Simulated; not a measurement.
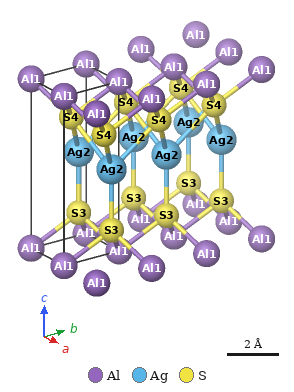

Crystalline AlAgS2 (set up in P3m1) (coarse preliminary run), before the relaxation. A ball-and-stick model of the cell of the calculation, repeated 2 × 3 × 1 with one cell outlined, seen slightly off an axis.

All numbers below come from DFT r2SCAN, scalar-relativistic, plane waves, PAW.

Input
```yaml
crystal:
  lattice:
    - [3.5000004706, 0.0, 0.0]
    - [-1.7500002353, 3.0310893208, 0.0]
    - [0.0, 0.0, 6.84]
  atoms:
    - { symbol: Al, position: [0.0, 0.0, 0.0] }
    - { symbol: Ag, position: [0.3333333333, 0.6666666667, 0.545] }
    - { symbol: S, position: [0.3333333333, 0.6666666667, 0.186] }
    - { symbol: S, position: [0.6666666667, 0.3333333333, 0.814] }
basis:
  ecutwfc: 500
kpoints:
  mp_grid: { grid: [6, 6, 4] }
hamiltonian:
  xc: r2scan
scf:
  occupations: { method: gaussian, width: 0.1 }
output:
  forces: true
  stress: true
  eigenvalues: true
relax:
  adjacent_minimum: "off"
  f_tol: 0.05
  max_steps: 80
  cell: { stress_tol: 0.5 }
```

> What does the optimiser find from here?

The atom that moves furthest relative to the cell is S4 (0.063 Å along −c). By element the largest moves are S 0.063 Å, Al 0.055 Å, Ag 0.016 Å. The drawn cell changes as follows: a = b 3.500 → 3.518 Å (+0.5 %), c 6.840 → 6.848 Å (+0.1 %); the volume changes by +1.1 %. Near-neighbour distances that change, for instance: Al1–S4 2.388 → 2.462 Å, Ag2–S3 2.456 → 2.420 Å, Ag2–S4 2.733 → 2.710 Å, Al1–S3 2.388 → 2.381 Å. Among the angles between lasting bonds that change: Al1–S4–Ag2 169.9° → 173.0°, S4–Al1–S4 94.3° → 91.2°, Al1–S4–Al1 94.3° → 91.2°. The space group stays P3m1 (No. 156). The energy falls by 69.2 meV per cell of the calculation in 3 accepted moves (4 points after the start). The largest force component goes from 1 to 0.033 eV/Å. Pressure: 1.92 GPa at the start and 0.03 GPa at the end. At 1 point the geometry stayed and the basis and grid were re-selected for the new cell (energy shift of 0.2 meV per cell of the calculation at most each time).

The end point in the same view:

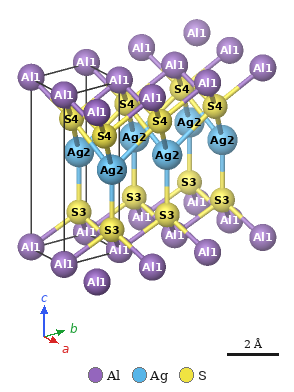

Time and hardware: the r2SCAN cell relaxation behind this (4 atoms in its input) took 45 s of wall time on one thread (processor not recorded). The program was a development build.
